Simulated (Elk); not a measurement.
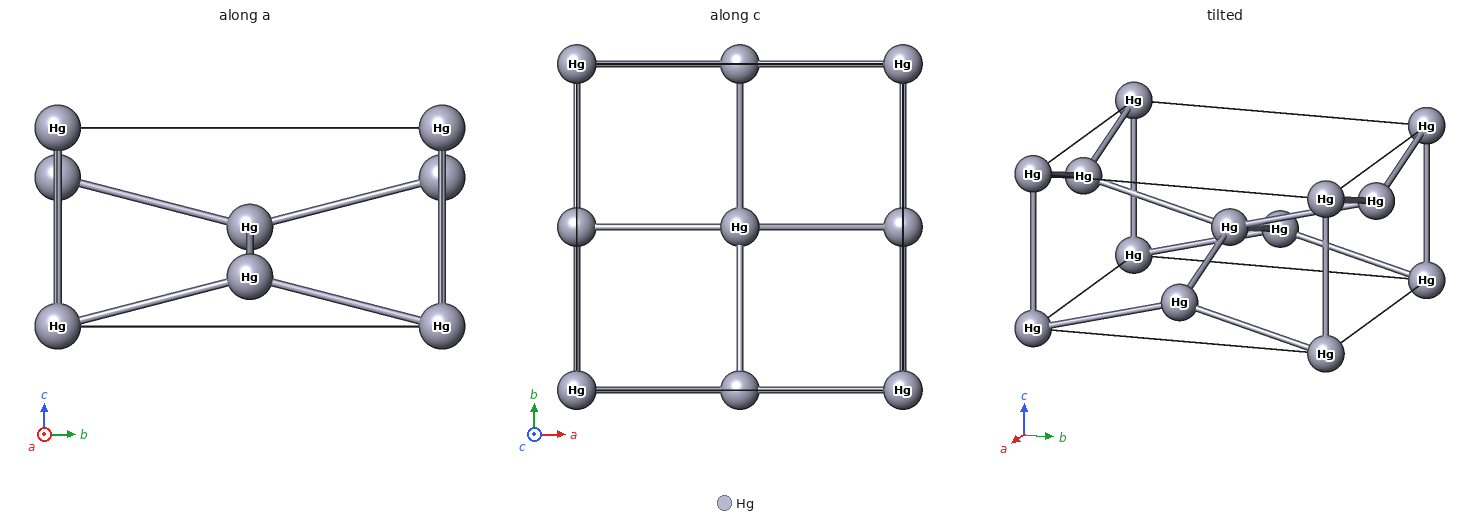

We look at a ball-and-stick model of the crystal along the a axis, along the c axis and slightly off an axis. The edges of the conventional unit cell are marked.

Question: How many atoms does the box hold, once sharing is allowed for?

Answer: 4 (mercury), counting shared atoms by their share.

Question: Give the crystal system and centring.

Answer: Body-centred tetragonal.

Question: Space group?

Answer: I4_1/amd (No. 141), with Hg on 4a.

Question: Describe the bonded network.

Answer: The bonds build a three-dimensional framework.

Origin of the cell: a structure listed in the Materials Project. The cell was then strained or its atoms displaced on purpose. It was the input of a calculation with Elk.

The Elk run behind this (2 atoms in its input) took 2.2 min on one thread (processor not recorded). The command was `OMP_NUM_THREADS=1 elk`.
